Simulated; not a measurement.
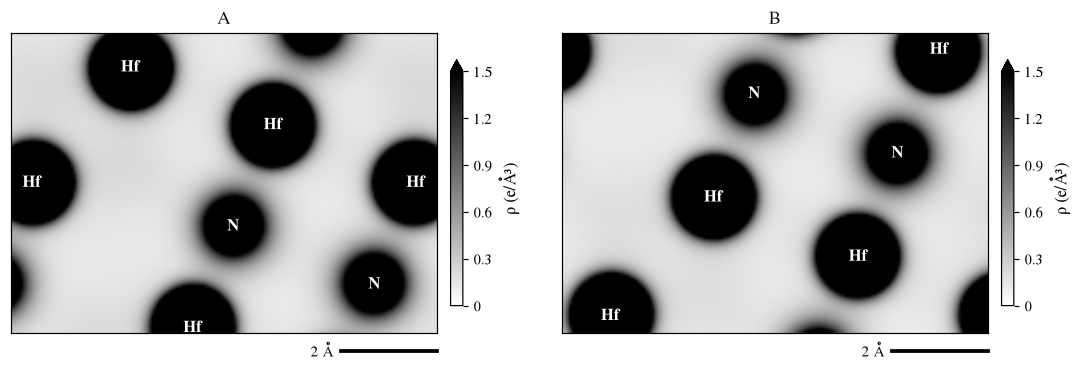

Hf$_{3}$N$_{2}$. The valence pseudo-density of two cells that differ in size, on the (101̄) plane of each (indices in the axes of the calculation cell), at one length scale and on one colour scale; one has 14.0 and the other 15.0 Å³ an atom.

The calculation used DFT PBEsol, scalar-relativistic, plane waves, PAW.

Core electrons are frozen (PAW), and the valence fields are smoothed inside the atomic spheres.

The larger cell:

```cif
data_structure
_symmetry_space_group_name_H-M 'P 1'
_symmetry_Int_Tables_number 1
_cell_length_a 3.2960
_cell_length_b 8.1832
_cell_length_c 3.2960
_cell_angle_alpha 101.618
_cell_angle_beta 60.000
_cell_angle_gamma 101.618
_cell_volume 74.88
loop_
_atom_site_label
_atom_site_type_symbol
_atom_site_fract_x
_atom_site_fract_y
_atom_site_fract_z
_atom_site_occupancy
Hf1 Hf 0.77756 0.33267 0.77756 1
Hf2 Hf 0.22244 0.66733 0.22244 1
Hf3 Hf 0.00000 0.00000 0.00000 1
N1 N 0.61189 0.83567 0.61189 1
N2 N 0.38811 0.16433 0.38811 1
```

The smaller cell: a = 3.225 Å, b = 8.004 Å, c = 3.225 Å, α = 101.62°, β = 60.00°, γ = 101.62°.

Q: Which is the denser cell? Describe the effect of the change.

A: Panel A is the smaller cell, by 6 % in volume. From the larger cell to the smaller, one Hf–N contact goes from 2.33 to 2.28 Å, and the density at its midpoint from 0.45 to 0.5 e/Å³; the pressure goes from −17 to −6 GPa.

Timing: of two timed runs behind this (PBEsol fixed-volume relaxation; inputs of 5 atoms), the shorter took 2.3 min of wall time and the longer 2.5 min, on one thread of Intel Xeon Platinum 8581C (Emerald Rapids). Launch command: `dft run input.yaml --threads 1 --pin off --max-ram 2560MiB --backend cpu --events-out ev --progress --plain --runs-dir out`. The hosts were shared, so the times are rough. The program was a development build.
